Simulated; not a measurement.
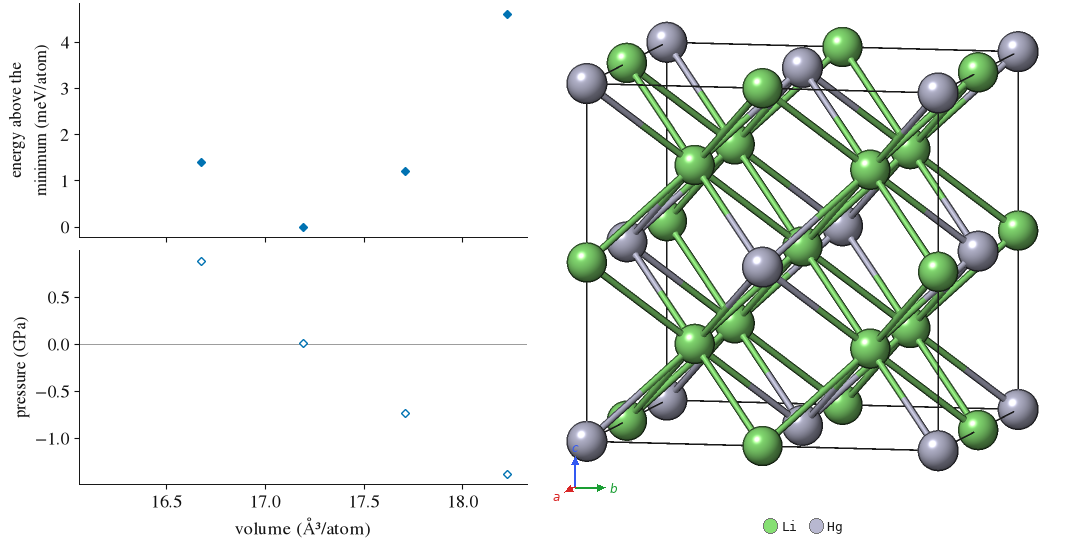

The picture above shows the energy above the minimum and pressure against volume for Li₃Hg, space group Fm-3m (No. 225). The conventional cell is drawn beside the plot.

Cell as given: a = 4.599 Å, b = 4.599 Å, c = 4.599 Å, α = 60.00°, β = 60.00°, γ = 60.00°; 4 atoms.

Method: third-order Birch-Murnaghan fit to density functional energies at scaled volumes of the given relaxed cell, shape and atoms relaxed at each volume (as far as symmetry leaves them free); energies count from the fitted minimum; plane waves with PAW datasets, Γ-centred k mesh. Level: r2SCAN, no spin polarisation.

| setting | value |
| --- | --- |
| wave cutoff | 500 eV |
| k mesh | 12×12×12 |
| occupations | Gaussian |
| smearing width | 0.1 eV |

The point at volume 16.161 Å³/atom is left out of the plot. What does the calculation give there?

```json
{"volume (Å³/atom)": "16.161", "energy above the minimum (meV/atom)": "5.8", "pressure (GPa)": "1.90"}
```

Wall-clock times with 4 atoms in the input, where recorded: r2SCAN single point (4 runs), 13 to 15 s each; r2SCAN cell relaxation, 42 s. They ran on one thread (processor not recorded). Each time covers all that its run computed. The program was a development build.
